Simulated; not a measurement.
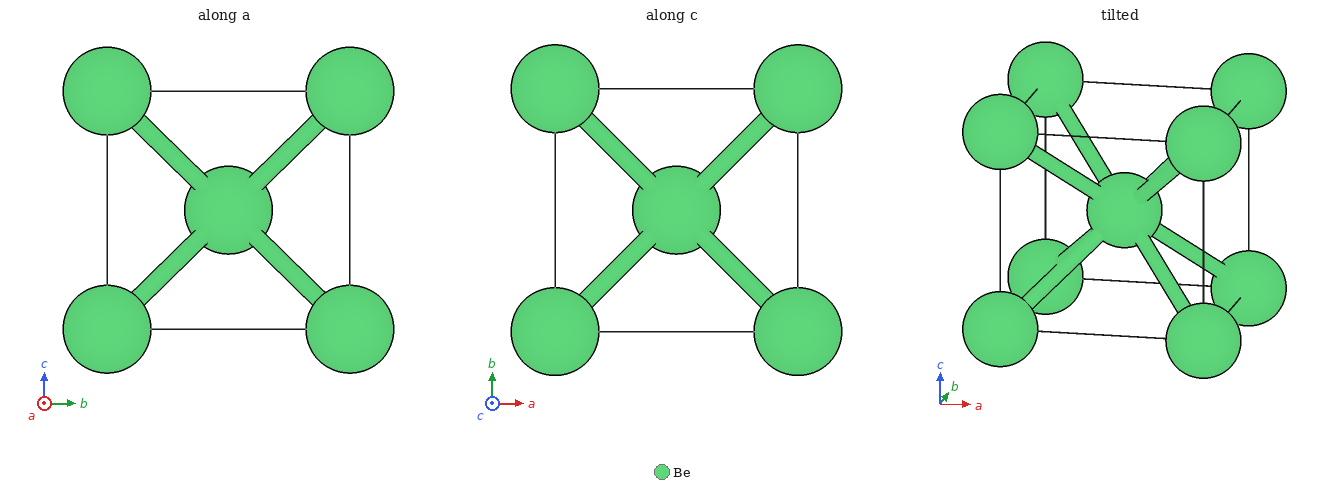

The crystal in a ball-and-stick representation, seen along the a axis, along the c axis and slightly off an axis. The edges of the drawn cell (a repeat of the simulation cell) are marked.

The cell is given by a = 2.56 Å, b = 2.56 Å, c = 2.51 Å, α = 90.00°, β = 90.00°, γ = 90.00°.

Bond cut-offs: Be–Be up to 2.34 Å (cut-off distances).

> Count the atoms in the cell.

2 (beryllium), counting shared atoms by their share.

> Give the coordination environment of Be.

Eight Be in a cubic arrangement at about 2.2 Å.

> How do the bonded atoms link up through the crystal?

The bonds build a three-dimensional framework.

> What structure would it have without the distortion?

Strictly the space group is I4/mmm (No. 139, within 0.01 Å). It is a distorted form of a body-centred cubic structure, space group Im-3m (No. 229) within 0.25 Å: body-centred cubic (W type).

The model was built from a structure listed in the Materials Project. The cell was then strained or its atoms displaced on purpose. A calculation with the program used it as input.

At this level of theory the cell isn't at rest (stretched, at -6 GPa), so its distances can differ from those at equilibrium, the more so the softer the solid.

The run behind this took 16 s of wall time on one thread of Arm Neoverse V1, with a peak memory of 0.35 GiB. The command was `dft run input.yaml --threads 1 --pin off --max-ram 3072MiB --backend cpu --events-out ev --progress --plain --runs-dir out`. The host was shared, and the program was a development build.
